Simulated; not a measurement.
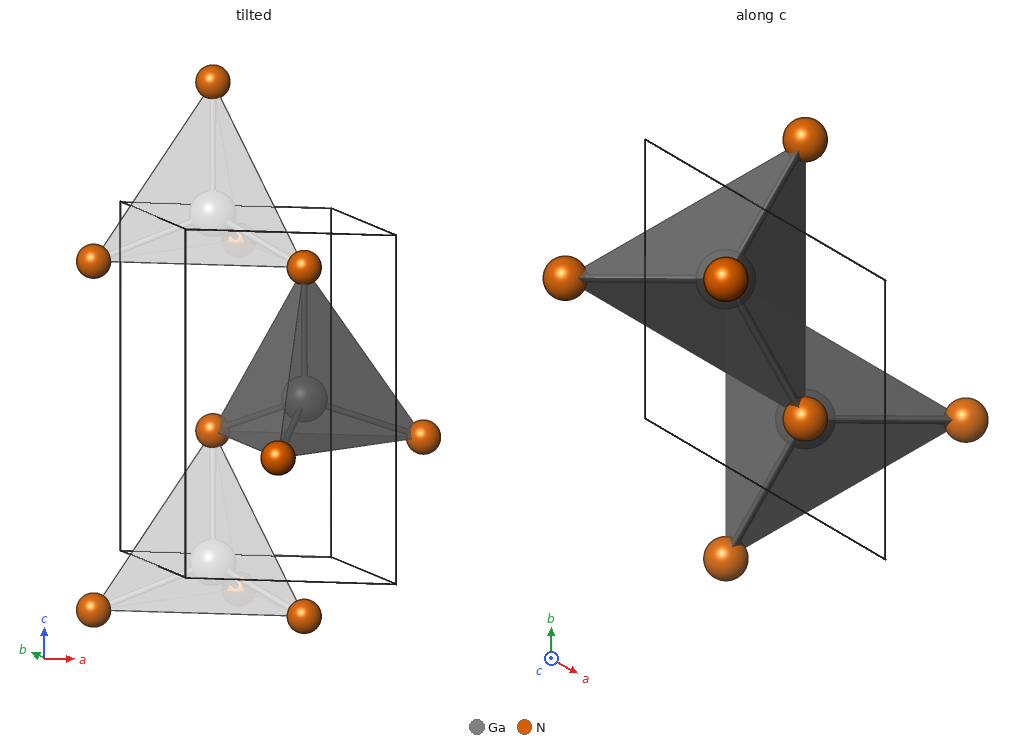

Structure drawing (polyhedral), viewed slightly off an axis and along the c axis. The unit cell is outlined; an atom on or near a face, edge or corner is repeated at each equivalent position. A few atoms beyond the faces are included. Cell: a = 3.183 Å, b = 3.196 Å, c = 5.184 Å, α = 90.00°, β = 90.00°, γ = 120.39°.

Notes on the structure:

- The stoichiometry is GaN.
- Strictly the space group is P2_1 (No. 4, within 0.01 Å). It is a distorted form of a primitive hexagonal structure, space group P6_3mc (No. 186) within 0.25 Å: wurtzite.
- Counting shared atoms by their share gives 2 Ga, 2 N, or 4 atoms.
- The polyhedra are GaN4 tetrahedra; they share corners.
- The neighbours of Ga are four N in a tetrahedral arrangement at about 1.9 Å. N is surrounded by four Ga in a tetrahedral arrangement at about 1.9 Å.
- The bonds build a three-dimensional framework.

Starting structure: a structure based on an entry of the Crystallography Open Database. The cell was then strained or its atoms displaced on purpose. A calculation with the program used it as input.

Timing: the r2SCAN single point behind this (4 atoms in its input) needed 23 s on 4 threads of Arm Neoverse V1, with a peak memory of 0.72 GiB. Launch command: `dft run input.yaml --threads 4 --pin off --max-ram 5529MiB --backend cpu --events-out ev --progress --plain --runs-dir out`. The host was shared, and the program was a development build.
